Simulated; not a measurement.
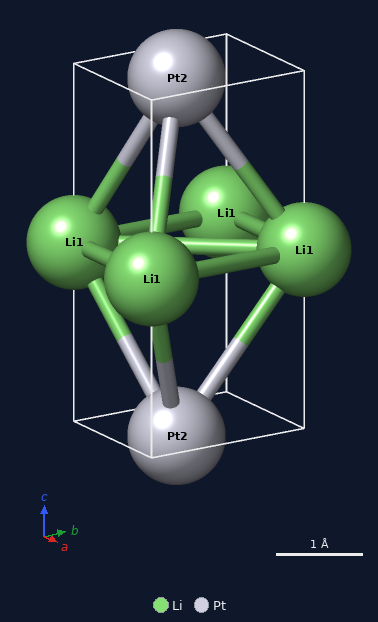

**Figure 1.** The structure as given in the input (ball-and-stick view of the cell of the calculation, seen slightly off an axis; atoms are numbered from 1 in the order of the input). Near neighbours in the crystal (not all of them lie inside the picture): Li has 6 Li at 2.73 Å and 6 Pt at 2.64 Å; Pt has 6 Li at 2.64 Å and 6 Pt at 2.73 Å.

## What a change does: single-point calculation on LiPt

System: LiPt (2 atoms in the cell).
Method of run A: DFT LDA, scalar-relativistic, plane waves, PAW, no spin polarisation.

The structure derives from an entry of the Crystallography Open Database. Text and figures count atoms from 1; the logs count them from 0 in places.

### The input, run A
```yaml
crystal:
  lattice:
    - [2.7280011685, 0.0, 0.0]
    - [-1.3640005842, 2.3625183135, 0.0]
    - [0.0, 0.0, 4.226]
  atoms:
    - { symbol: Li, position: [0.0, 0.0, 0.5] }
    - { symbol: Pt, position: [0.6666666667, 0.3333333333, 0.0] }
basis:
  ecutwfc: 420
kpoints:
  mp_grid: { grid: [21, 21, 12] }
hamiltonian:
  xc: lda
scf:
  occupations: { method: gaussian, width: 0.15 }
output:
  forces: true
  stress: true
  eigenvalues: true
```

Hardware: 1 thread of an x86-64 CPU, shared host.

### Output, shortened to warnings, some set-up lines, iterations and results (run A)
```
Basis set: ecut = 420 eV, 537 PW (Γ)
Symmetry: 12 space group operations
k-points: 336 of 5292 (time reversal used)
Initial density: superposition of atomic densities (neutral atoms: chi_scale 0, normalization atom), corrected by the library's trained network
[...]
SCF iter   1: F=—  HF=-12447.853193 eV  |F-HF|=—  |Δ(HF+E_count)|=         —  Δρ=7.05e-3  dr2=4.12e-3  ethr=1.77e-3  ⟨swp⟩=4.9  Hψ=23100  notcnv=0
SCF iter   2: F=—  HF=-12447.848771 eV  |F-HF|=—  |Δ(HF+E_count)|=   4.42e-3  Δρ=3.60e-3  dr2=1.09e-3  ethr=1.96e-5  ⟨swp⟩=2.1  Hψ=9489  notcnv=0
SCF iter   3: F=—  HF=-12447.847664 eV  |F-HF|=—  |Δ(HF+E_count)|=   1.11e-3  Δρ=3.43e-4  dr2=1.32e-5  ethr=5.20e-6  ⟨swp⟩=2.0  Hψ=6667  notcnv=0
SCF iter   4: F=—  HF=-12447.847664 eV  |F-HF|=—  |Δ(HF+E_count)|=   4.47e-8  Δρ=6.71e-5  dr2=7.17e-7  ethr=6.28e-8  ⟨swp⟩=2.5  Hψ=8381  notcnv=0
SCF iter   5: F=-12447.847664 eV  HF=-12447.847664 eV  |F-HF|=4.37e-9  |Δ(HF+E_count)|=   1.58e-9  Δρ=8.18e-6  dr2=8.81e-9  ethr=3.41e-9  ⟨swp⟩=2.5  Hψ=8136  notcnv=0
SCF iter   6: F=-12447.847664 eV  HF=-12447.847664 eV  |F-HF|=7.31e-10  |Δ(HF+E_count)|=   5.97e-9  Δρ=2.01e-6  dr2=9.21e-10  ethr=4.20e-11  ⟨swp⟩=3.1  Hψ=16925  notcnv=0
SCF 1 converged in 6 iterations: F = -12447.847664 eV  dr2 = 9.21e-10
SCF converged after 6 iterations
Free energy (F): -12447.847664 eV
Harris-Foulkes:  -12447.847664 eV  (|F-HF|=7.31e-10)
Internal energy: -12447.838767 eV  (E = F + TS)
E sigma→0 (E₀):  -12447.843216 eV
Entropy (-TS):   -0.008897 eV (-4.448 meV/atom)
Fermi energy:    13.813227 eV
--- Per-component energies (eV) ---
  E_band       = -348.066244
  E_kinetic    = 662.006925
  E_local      = -2413.119049  (includes V_loc(G=0)·N_el)
  E_nonlocal   = 173.560713
  E_hartree    = 927.077611
  E_xc         = -271.769711
  E_vxc        = -317.563396  (∫ρ·V_xc dr)
  E_paw        = -9196.395902  (= ΣΔE_a)
  E_vpaw       = -307.108472  (= ΣTr[D̂ρ^β])
  E_aug_tail   = 0.000190  (compensation charges beyond the density's cutoff)
  E_ewald      = -2329.663415
  E_core_change = 0.463869  (= ΣΔE_core)
  E_smearing   = -0.008897  (= −TS)
  E_closure    = 0.000000  (closes the sum)
  Σ components = -12447.847664   (vs F -12447.847664, Δ=0.00e0)
--- Forces (eV/Å), atoms counted from 1 ---
  atom   1  Li    -0.00000000     0.00000000     0.00000000
  atom   2  Pt    -0.00000000    -0.00000000    -0.00000000
  max |Σ_I F_I| component: 2.89e-17 eV/Å
--- Stress (GPa, compression-positive) ---
       -5.359091       0.000000       0.000000
        0.000000      -5.359091      -0.000000
        0.000000      -0.000000      -4.646887
  P = ⅓ Tr σ = -5.1217 GPa (-51.217 kbar)
```

The input of run B differs as follows (lines with − go, lines with + come):
```diff
-  mp_grid: { grid: [21, 21, 12] }
+  mp_grid: { grid: [24, 24, 12] }
```

Predict how the results change.

The free energy of run B is 1.2 meV per atom lower, which measures how much it depends on this numerical setting. The number of SCF iterations is the same. The irreducible k-points go from 336 to 427.

### Output, shortened to warnings, some set-up lines, iterations and results (run B)
```
Basis set: ecut = 420 eV, 537 PW (Γ)
Symmetry: 12 space group operations
k-points: 427 of 6912 (time reversal used)
Initial density: superposition of atomic densities (neutral atoms: chi_scale 0, normalization atom), corrected by the library's trained network
[...]
SCF iter   1: F=—  HF=-12447.855678 eV  |F-HF|=—  |Δ(HF+E_count)|=         —  Δρ=7.07e-3  dr2=4.17e-3  ethr=1.77e-3  ⟨swp⟩=4.9  Hψ=29394  notcnv=0
SCF iter   2: F=—  HF=-12447.851239 eV  |F-HF|=—  |Δ(HF+E_count)|=   4.44e-3  Δρ=3.61e-3  dr2=1.10e-3  ethr=1.98e-5  ⟨swp⟩=2.1  Hψ=12081  notcnv=0
SCF iter   3: F=—  HF=-12447.850130 eV  |F-HF|=—  |Δ(HF+E_count)|=   1.11e-3  Δρ=3.39e-4  dr2=1.26e-5  ethr=5.22e-6  ⟨swp⟩=2.0  Hψ=8515  notcnv=0
SCF iter   4: F=—  HF=-12447.850130 eV  |F-HF|=—  |Δ(HF+E_count)|=   4.34e-7  Δρ=6.04e-5  dr2=5.47e-7  ethr=6.01e-8  ⟨swp⟩=2.4  Hψ=10624  notcnv=0
SCF iter   5: F=-12447.850130 eV  HF=-12447.850130 eV  |F-HF|=1.29e-9  |Δ(HF+E_count)|=   1.94e-8  Δρ=8.23e-6  dr2=1.03e-8  ethr=2.60e-9  ⟨swp⟩=2.5  Hψ=9890  notcnv=0
SCF iter   6: F=-12447.850130 eV  HF=-12447.850130 eV  |F-HF|=9.57e-10  |Δ(HF+E_count)|=   3.96e-9  Δρ=2.27e-6  dr2=1.21e-9  ethr=4.90e-11  ⟨swp⟩=3.1  Hψ=21406  notcnv=0
SCF 1 converged in 6 iterations: F = -12447.850130 eV  dr2 = 1.21e-9
SCF converged after 6 iterations
Free energy (F): -12447.850130 eV
Harris-Foulkes:  -12447.850130 eV  (|F-HF|=9.57e-10)
Internal energy: -12447.843568 eV  (E = F + TS)
E sigma→0 (E₀):  -12447.846849 eV
Entropy (-TS):   -0.006562 eV (-3.281 meV/atom)
Fermi energy:    13.810298 eV
--- Per-component energies (eV) ---
  E_band       = -348.070434
  E_kinetic    = 662.003576
  E_local      = -2413.118105  (includes V_loc(G=0)·N_el)
  E_nonlocal   = 173.557006
  E_hartree    = 927.078204
  E_xc         = -271.770410
  E_vxc        = -317.564316  (∫ρ·V_xc dr)
  E_paw        = -9196.394484  (= ΣΔE_a)
  E_vpaw       = -307.107049  (= ΣTr[D̂ρ^β])
  E_aug_tail   = 0.000190  (compensation charges beyond the density's cutoff)
  E_ewald      = -2329.663415
  E_core_change = 0.463869  (= ΣΔE_core)
  E_smearing   = -0.006562  (= −TS)
  E_closure    = -0.000000  (closes the sum)
  Σ components = -12447.850130   (vs F -12447.850130, Δ=0.00e0)
--- Forces (eV/Å), atoms counted from 1 ---
  atom   1  Li     0.00000000     0.00000000     0.00000000
  atom   2  Pt    -0.00000000    -0.00000000     0.00000000
  max |Σ_I F_I| component: 1.04e-17 eV/Å
--- Stress (GPa, compression-positive) ---
       -5.414780       0.000000       0.000000
        0.000000      -5.414780      -0.000000
        0.000000      -0.000000      -4.655887
  P = ⅓ Tr σ = -5.1618 GPa (-51.618 kbar)
```

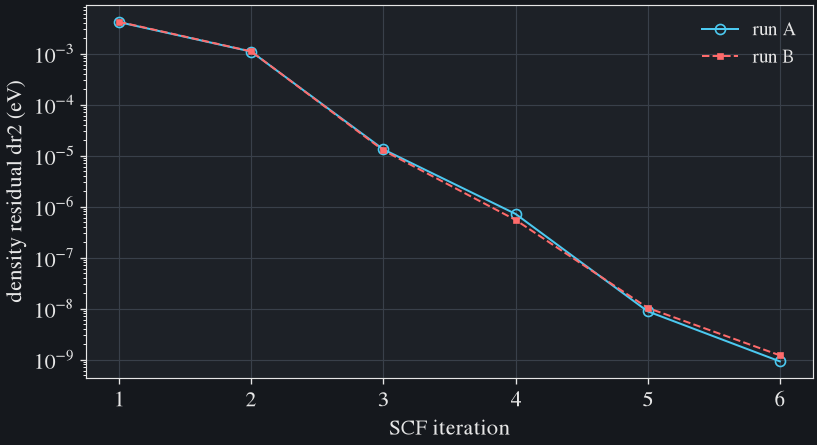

**Figure 2.** Convergence of the two runs: density residual dr2 against the SCF iteration. Run A takes 6 iterations in all, and run B takes 6.

### The two runs side by side

| quantity | run A | run B |
| --- | --- | --- |
| outcome | converged | converged |
| free energy per atom (eV) | −6223.9238 | −6223.9251 |
| energy per atom, smearing taken to zero (eV) | −6223.9216 | −6223.9234 |
| gap on the mesh (eV) | 0.00 | 0.00 |
| pressure (GPa) | −5.12 | −5.16 |
| largest force (eV/Å) | 0.000 | 0.000 |
| SCF iterations | 6 | 6 |
| irreducible k-points | 336 | 427 |
| plane waves at Γ | 537 | 537 |
| wall time (shared host) | 9.2 s | 16 s |

For both runs: Spin–orbit coupling is left out, which matters for Pt. For run A: The cell is under a tension of 5.1 GPa at this level, so it is not at its volume of zero pressure. For run B: The cell is under a tension of 5.2 GPa at this level, so it is not at its volume of zero pressure.
